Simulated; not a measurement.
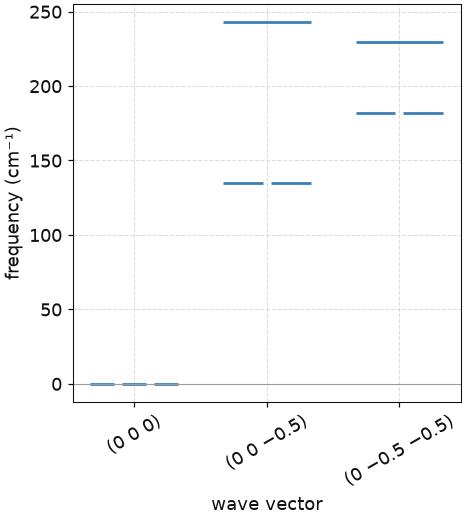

The figure shows the phonon frequencies at several wave vectors (in fractions of the reciprocal vectors of the given cell). Imaginary frequencies are drawn as negative.

Computed with an electronic-structure code: harmonic phonon frequencies at the irreducible points of a q mesh with atoms at rest in the given cell, q in fractions of the reciprocal cell vectors, no long-range term at q = 0, imaginary frequencies are negative, the first points where there are many; plane waves with PAW datasets. Level: PBE, no spin polarisation.

> For which of these solids was it computed?
A. GeS₂, P4_2/nmc (No. 137), 26.8 Å³/atom
B. Rh, Fm-3m (No. 225), 13.8 Å³/atom
C. Ag, Fm-3m (No. 225), 18.2 Å³/atom

B, Rh: modes from 0.0 to 242.8 cm⁻¹. The others give: Ag, modes from 0.0 to 149.8 cm⁻¹; GeS₂, modes from 0.0 to 444.8 cm⁻¹.

For Ag, limits of the calculation: metal sensitive to the k mesh.

For GeS₂, limits of the calculation: response not fully shown to be converged on the k mesh; phonon interpolation lacks quadrupole term; vibrations at or below zero; weakly bound, no dispersion correction.

For Rh, limits of the calculation: metal sensitive to the k mesh.

Time and hardware: 3 timed runs behind this (PBE phonon) needed 43 s to 16 min of wall time each, on 1 to 4 threads of various AMD EPYC and Intel Xeon processors. Launch command of the longest: `dft run input.yaml --threads 4 --pin off --max-ram 12288MiB --backend cpu --events-out ev --progress --plain --runs-dir out`. The hosts were shared, and the program was a development build.
